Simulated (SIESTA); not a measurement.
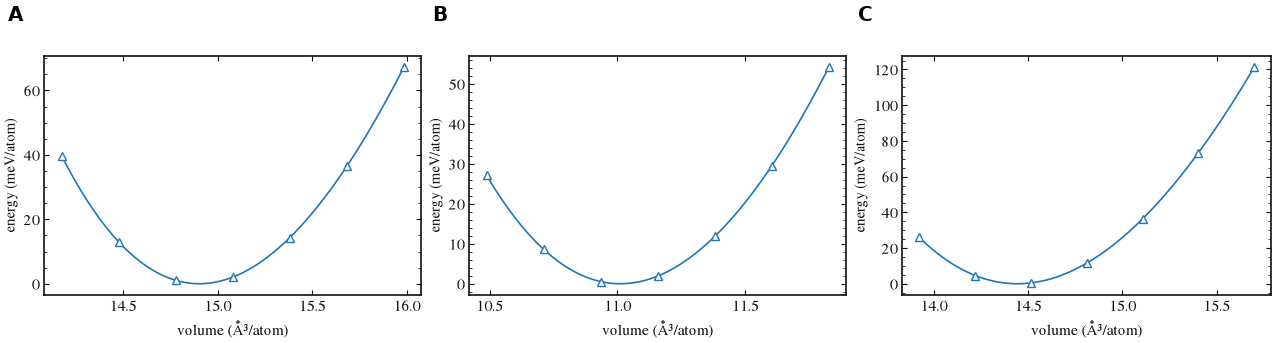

Each panel shows the energy against volume for one of these solids: NbC, Fm-3m (No. 225); Pt, Fm-3m (No. 225); Re, P6_3/mmc (No. 194).

Computed with SIESTA 5.4.2: DFT in numerical atomic orbitals with pseudopotentials, no spin polarisation; energies at scaled volumes of the given cell, shape and fractions fixed, counted from the fit's minimum, third-order Birch-Murnaghan fit. Level: LDA.

> Which panel belongs to which solid?

A is Pt (energy from 1.06 meV/atom to 67.29 meV/atom, V0 14.9 Å³/atom, B0 321 GPa); B is NbC (energy from 0.54 meV/atom to 54.21 meV/atom, V0 11.01 Å³/atom, B0 323 GPa); C is Re (energy from 0 meV/atom to 121 meV/atom, V0 14.44 Å³/atom, B0 414 GPa).

For NbC, limits of the calculation: mulliken charges of long orbitals.

For Pt, limits of the calculation: mulliken charges of long orbitals; short basis over semicore shells; spin-orbit coupling left out, heavy elements.

For Re, limits of the calculation: mulliken charges of long orbitals; short basis over semicore shells; the atomic fractions, and in a volume scan the shape, are frozen while scaling, which makes layered, chain and framework solids too stiff.

Time and hardware: 3 timed runs behind this (LDA equation of state) took 2.9 to 24 min of wall time each, on one thread of various Arm Neoverse and Intel Xeon processors. The hosts were shared with other jobs, which can slow a run.
